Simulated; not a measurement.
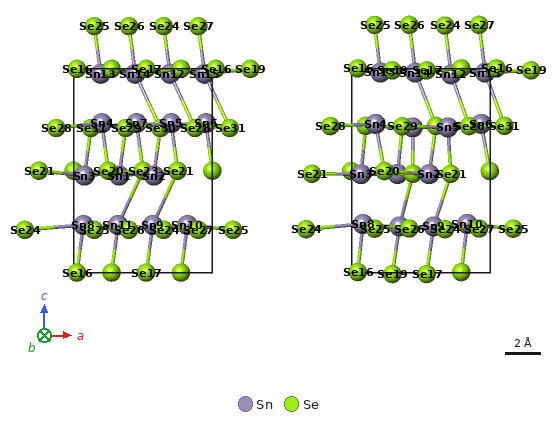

Two geometries of a defect cell of composition Sn₁₅Se₁₆, drawn at one scale. One is the start of a relaxation, the other its converged end. A ball-and-stick model of the cell of the calculation (origin shifted), seen along the b axis.

Method: DFT PBE, scalar-relativistic, plane waves, PAW. (plane-wave cutoff 420 eV; k-point mesh 2 × 2 × 2; occupations gaussian; smearing width 0.01 eV; collinear spin; atoms relaxed in a fixed cell; force threshold 0.025 eV/Å; at most 45 steps)

### Which of the two is the end point?

The right one is the relaxed one. Case: Sn vacancy (site c), charge +0, atoms relaxed at the host's cell. The largest moves, 0.50 Å, are those of Se atoms. Largest moves by element: Se 0.50 Å, Sn 0.27 Å. The lattice vectors keep their values. Some distances before and after: Se–Sn 3.439 → 3.037 Å, Se–Sn 3.543 → 3.210 Å, Se–Sn 3.439 → 3.215 Å, Se–Sn 3.543 → 3.348 Å. Among the angles between lasting bonds that change: Sn–Se–Sn 101.5° → 91.5°, Sn–Se–Sn 101.5° → 92.9°, Sn–Se–Sn 101.5° → 94.1°. The energy falls by 0.375 eV per cell of the calculation in 7 accepted moves (9 points after the start). Largest force component: 0.51 eV/Å at the start, 0.017 eV/Å at the end. The line search rejected the trial steps at points 4, 6 of the run, counted from 0. The program noted that the starting moments weren't kept. The run may lie on a higher electronic state than the lowest, so the end point isn't shown to be the ground-state structure. The run took 12 min on 4 threads of Intel(R) Xeon(R) 6975P-C (Granite Rapids) (shared host), peak memory 5.9 GiB.
